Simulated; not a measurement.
SiO$_{2}$: phonon calculation (part 1 of 2)

SiO$_{2}$ (P6₄22, 9 atoms in the cell), computed with DFT LDA, scalar-relativistic, plane waves, PAW, no spin polarisation.

The structure derives from a Materials Project entry. It belongs to a series of runs on one base structure; here: phonon dispersion, density of states and thermodynamics. Figures and captions count atoms from 1; the log counts them from 0 in places.

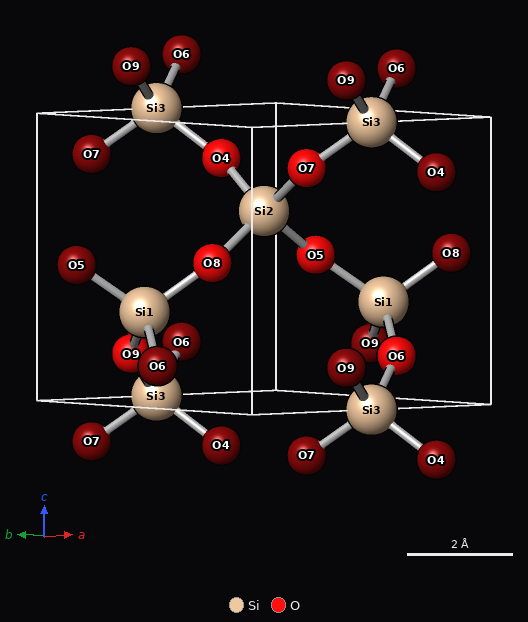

Figure 1. The structure (ball-and-stick view of the cell of the calculation, seen at an oblique angle; neighbours outside the cell are drawn fainter; atoms are numbered from 1 in the order of the input). An atom can appear more than once, as a periodic image.

Key numbers:

- outcome: converged
- space group (tolerance 0.01 Å): P6₄22 (181)
- electrons treated: 48
- free energy: −5168.0421 eV
- Fermi energy: 1.617 eV
- gap on the k-point mesh: 5.50 eV
- ε∞ (xx, yy, zz): 2.38, 2.38, 2.40
- Born charges (mean of the diagonal): all 3 Si atoms (3.41 e); all 6 O atoms (−1.71 e)
- hardware: 4 threads of Intel Xeon @ 2.50GHz (Skylake/Cascade Lake), 189 GiB of memory available, shared host
- wall time: 21 min (CPU time 74 min)
- peak memory: 1.5 GiB

The input:
```yaml
crystal:
  lattice:
    - [5.0386983992, 0.0, 0.0]
    - [-2.5193491996, 4.3636408157, 0.0]
    - [0.0, 0.0, 5.5248549692]
  atoms:
    - { symbol: Si, position: [0.0, 0.5, 0.3333333333] }
    - { symbol: Si, position: [0.5, 0.5, 0.6666666667] }
    - { symbol: Si, position: [0.5, 0.0, 0.0] }
    - { symbol: O, position: [0.5843949025, 0.7921974512, 0.8333333333] }
    - { symbol: O, position: [0.7921974512, 0.5843949025, 0.5] }
    - { symbol: O, position: [0.7921974512, 0.2078025488, 0.1666666667] }
    - { symbol: O, position: [0.4156050975, 0.2078025488, 0.8333333333] }
    - { symbol: O, position: [0.2078025488, 0.4156050975, 0.5] }
    - { symbol: O, position: [0.2078025488, 0.7921974512, 0.1666666667] }
basis:
  ecutwfc: 420
kpoints:
  mp_grid: { grid: [6, 6, 4] }
hamiltonian:
  xc: lda
scf:
  occupations: { method: fixed }
output:
  eigenvalues: true
phonons:
  method: dfpt
  dielectric: true
  rigid_motions: translations
  eigenvectors: true
  qmesh: [3, 3, 2]
  temperatures: { t_max: 1000, t_step: 100 }
  qpath:
    path:
      - [[0.0, 0.0, 0.0], [0.5, 0.0, 0.0], [0.33333333, 0.33333333, 0.0], [0.0, 0.0, 0.0], [0.0, 0.0, 0.5], [0.5, 0.0, 0.5], [0.33333333, 0.33333333, 0.5], [0.0, 0.0, 0.5]]
      - [[0.5, 0.0, 0.5], [0.5, 0.0, 0.0]]
      - [[0.33333333, 0.33333333, 0.5], [0.33333333, 0.33333333, 0.0]]
    npoints: 8
```

Launch command:
```bash
dft run input.yaml --threads 4 --pin off --max-ram 12288MiB --backend cpu --events-out ev --progress --plain --runs-dir out
```

Log:
```
Warning: phonons: the dynamical matrix that this run interpolates holds no multipole term above the dipole-dipole one, and a site of this crystal is no centre of inversion, so its interpolated transverse optical and acoustic branches and sound speeds can stay off near Gamma, and the density of states and the thermodynamics with them. What a run solves at a wave vector of phonons.qpoints, Gamma apart, where the deck admits one, is free of this, and under fd what a larger phonons.supercell samples
Engine: dft, x86_64-unknown-linux-gnu
Pseudopotentials: kind: paw
Pseudopotential: Si, paw, valence charge 4, recommended cutoff 420 eV (normal), Si.paw
Pseudopotential: O, paw, valence charge 6, recommended cutoff 420 eV (normal), O.paw
Functional definition: SPW92
  exchange = slater_x
  correlation = pw_c
Crystal: 9 atoms, lattice volume = 121.475 Å³
Basis set: ecut = 420 eV, 2413 PW (Γ), exchange–correlation on 72×72×96 points (8 copies of the dense FFT grid, shifted against one another)
Bands: 33, of which v1, the nominal top of the filled ones, is band 24 counted from 1 (23 counted from 0)
Symmetry: 12 space group operations
k-points: 76 of 144 (irreducible under 1 space group operation, time reversal used)
Non-local potential: Si, projectors of the file, l = 0: 2, l = 1: 2, l = 2: 2
Non-local potential: O, projectors of the file, l = 0: 2, l = 1: 2, l = 2: 1
PAW form: soft (Blöchl's): semilocal exchange-correlation on the pseudo side does not see the compensation charge
PAW frozen core: Si, regenerated for the run's functional, and the local potential with it (the file was generated under x = pbe(κ = 0.804, μ = 0.2195149727645171), c = pbe(β = 0.06672455060314922))
PAW frozen core: O, regenerated for the run's functional, and the local potential with it (the file was generated under x = pbe(κ = 0.804, μ = 0.2195149727645171), c = pbe(β = 0.06672455060314922))
PAW one-centre angular grid: Si, 110 points (default); XC on 64 Gauss nodes
PAW one-centre angular grid: O, 110 points (default); XC on 64 Gauss nodes
Initial density: superposition of atomic densities (neutral atoms: chi_scale 0, normalization atom), corrected by the library's trained network
Initial wavefunctions: pseudopotential atomic-orbital guess
Functional: x = slater, c = lda
SCF iter   1: F=—  HF=-5168.102701 eV  |F-HF|=—  |Δ(HF+E_count)|=         —  Δρ=1.37e-2  dr2=2.04e-1  ethr=1.77e-3  ⟨swp⟩=4.9  Hψ=11474  notcnv=0  defer=474
preconditioner: auto → Resta (q_TF=auto, 2.337 Å⁻¹)  ε∞=3.0  [insulator: Δε(μ)=5.322 eV  Ē_g=16.490 eV  n_scr=22 (ndim 8)  ℏωp=23.3 eV  f_vac=0.188  ε∞_Penn≈3.0]
SCF iter   2: F=—  HF=-5168.044287 eV  |F-HF|=—  |Δ(HF+E_count)|=   5.84e-2  Δρ=3.62e-3  dr2=5.62e-3  ethr=4.25e-4  ⟨swp⟩=2.0  Hψ=4570  notcnv=0  defer=523
SCF iter   3: F=—  HF=-5168.042718 eV  |F-HF|=—  |Δ(HF+E_count)|=   1.57e-3  Δρ=1.65e-3  dr2=1.98e-3  ethr=1.17e-5  ⟨swp⟩=2.4  Hψ=3854  notcnv=0  defer=530
SCF iter   4: F=—  HF=-5168.042099 eV  |F-HF|=—  |Δ(HF+E_count)|=   6.19e-4  Δρ=1.34e-4  dr2=3.27e-5  ethr=4.13e-6  ⟨swp⟩=3.0  Hψ=4129  notcnv=0  defer=524
SCF iter   5: F=—  HF=-5168.042115 eV  |F-HF|=—  |Δ(HF+E_count)|=   1.53e-5  Δρ=2.68e-5  dr2=9.18e-7  ethr=6.82e-8  ⟨swp⟩=2.4  Hψ=4201  notcnv=0  defer=417
SCF iter   6: F=—  HF=-5168.042114 eV  |F-HF|=—  |Δ(HF+E_count)|=   7.95e-7  Δρ=3.68e-6  dr2=1.15e-8  ethr=1.91e-9  ⟨swp⟩=3.0  Hψ=4762  notcnv=0  defer=192
SCF iter   7: F=—  HF=-5168.042114 eV  |F-HF|=—  |Δ(HF+E_count)|=   1.41e-8  Δρ=4.88e-7  dr2=2.06e-10  ethr=2.39e-11  ⟨swp⟩=2.4  Hψ=4208  notcnv=0  defer=192
SCF iter   8: F=-5168.042114 eV  HF=-5168.042114 eV  |F-HF|=7.28e-12  |Δ(HF+E_count)|=  2.87e-10  Δρ=8.96e-8  dr2=6.83e-12  ethr=1.00e-12  ⟨swp⟩=15.5  Hψ=16993  notcnv=0
SCF 1 converged in 8 iterations: F = -5168.042114 eV  dr2 = 6.83e-12
  greatest PAW one-centre occupation: 0.857 electrons in one spin orbital (limit 2), on the O atom at site 8 (counted from 0), in its partial waves of l = 0
```

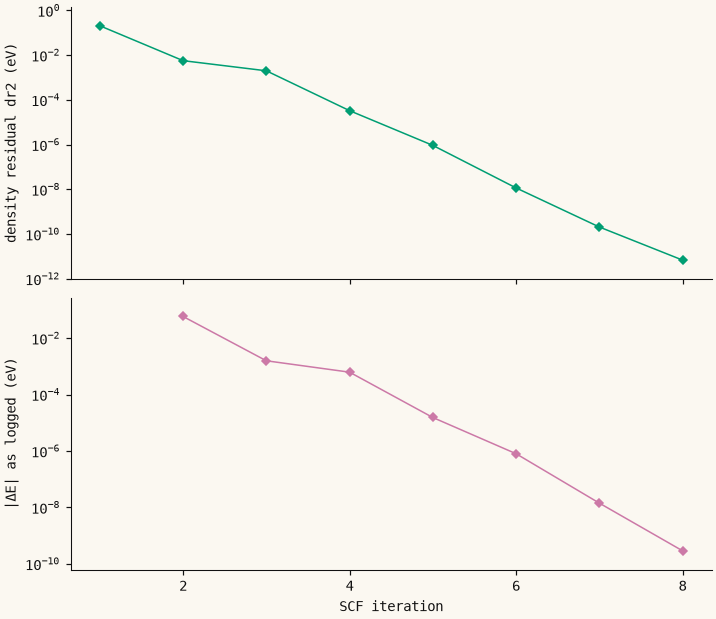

Figure 2. Convergence of the self-consistent field: density residual dr2 and size of the energy change against the SCF iteration. The residual falls at every step.

```
DFPT response loops at Γ: preconditioner auto → none (the input reference at scf.mixing.eps_inf says where Resta's filter doesn't serve); β = 0.50; Broyden in place of MSR1
NSCF: frozen V_eff on 21 k-points
NSCF: frozen V_eff on 152 k-points
DFPT response loops at q = (0, 0, -0.5) (fractional): mixed as the last ones told, above
NSCF: frozen V_eff on 288 k-points
DFPT response loops at q = (0, 0.3333333333333333, 0) (fractional): mixed as the last ones told, above
NSCF: frozen V_eff on 288 k-points
DFPT response loops at q = (0, 0.3333333333333333, -0.5) (fractional): mixed as the last ones told, above
NSCF: frozen V_eff on 288 k-points
DFPT response loops at q = (0.3333333333333333, 0.3333333333333333, 0) (fractional): mixed as the last ones told, above
NSCF: frozen V_eff on 288 k-points
DFPT response loops at q = (0.3333333333333333, 0.3333333333333333, -0.5) (fractional): mixed as the last ones told, above
SCF converged after 8 iterations
Free energy (F): -5168.042114 eV
Harris-Foulkes:  -5168.042114 eV  (|F-HF|=7.28e-12)
Internal energy: -5168.042114 eV  (E = F + TS)
E sigma→0 (E₀):  -5168.042114 eV
Fermi energy:    1.617404 eV
--- Per-component energies (eV) ---
  E_band       = -253.276633
  E_kinetic    = 1203.010711
  E_local      = -3166.218649  (includes V_loc(G=0)·N_el)
  E_nonlocal   = 376.954573
  E_hartree    = 1138.434756
  E_xc         = -602.160190
  E_vxc        = -704.654794  (∫ρ·V_xc dr)
  E_paw        = -2349.813476  (= ΣΔE_a)
  E_vpaw       = -239.254086  (= ΣTr[D̂ρ^β])
  E_aug_tail   = 0.016037  (compensation charges beyond the density's cutoff)
  E_ewald      = -1769.100394
  E_core_change = 0.834521  (= ΣΔE_core)
  E_smearing   = -0.000000  (= −TS)
  E_closure    = -0.000000  (closes the sum)
  Σ components = -5168.042114   (vs F -5168.042114, Δ=0.00e0)
--- Band table (eV; the first three rows and the last of 76) ---
  k-point 0: bands = ["-17.6149", "-16.0911", "-16.0911", "-15.4446", "-15.4082", "-15.4082", "-6.9800", "-6.9800", "-4.1984", "-3.8842", "-3.7820", "-3.7820", "-1.3542", "-1.3245", "-1.3245", "-0.9985", "-0.1409", "-0.1316", "-0.1316", "0.5943", "0.5943", "1.1321", "1.1321", "1.4330", "7.1149", "10.3716", "10.3716", "10.6543", "10.6543", "11.6263", "12.4825", "13.6431", "14.5904"]
  k-point 1: bands = ["-17.4982", "-16.6641", "-15.6010", "-15.4378", "-15.4113", "-15.4106", "-7.8525", "-5.8637", "-4.2612", "-4.1646", "-4.1227", "-3.2989", "-1.3808", "-1.2309", "-1.0986", "-0.8298", "-0.4170", "-0.2417", "-0.1694", "-0.0674", "0.6259", "1.1234", "1.5003", "1.5420", "7.6673", "10.0512", "10.1064", "10.5968", "11.2823", "12.0183", "12.2067", "13.3875", "14.0190"]
  k-point 2: bands = ["-17.1645", "-17.1645", "-15.4231", "-15.4231", "-15.4123", "-15.3997", "-8.1894", "-4.8214", "-4.8214", "-4.3118", "-4.3118", "-3.0488", "-1.1626", "-1.1626", "-0.9722", "-0.6051", "-0.6051", "-0.4992", "-0.4992", "-0.2559", "0.4215", "1.3247", "1.6172", "1.6172", "8.9426", "8.9426", "9.8450", "11.2648", "11.2648", "11.8734", "12.9852", "12.9852", "13.5406"]
  k-point 75: bands = ["-17.1063", "-16.6639", "-16.1462", "-15.4620", "-15.4374", "-15.4215", "-6.9493", "-5.9825", "-5.1192", "-3.8831", "-3.6989", "-3.4836", "-1.6803", "-1.6422", "-0.9705", "-0.7397", "-0.5708", "0.0628", "0.1931", "0.2573", "0.6739", "0.8730", "0.9105", "1.2675", "10.1912", "10.6171", "10.6277", "10.7883", "11.1319", "11.8121", "12.0359", "12.2996", "12.7008"]
```
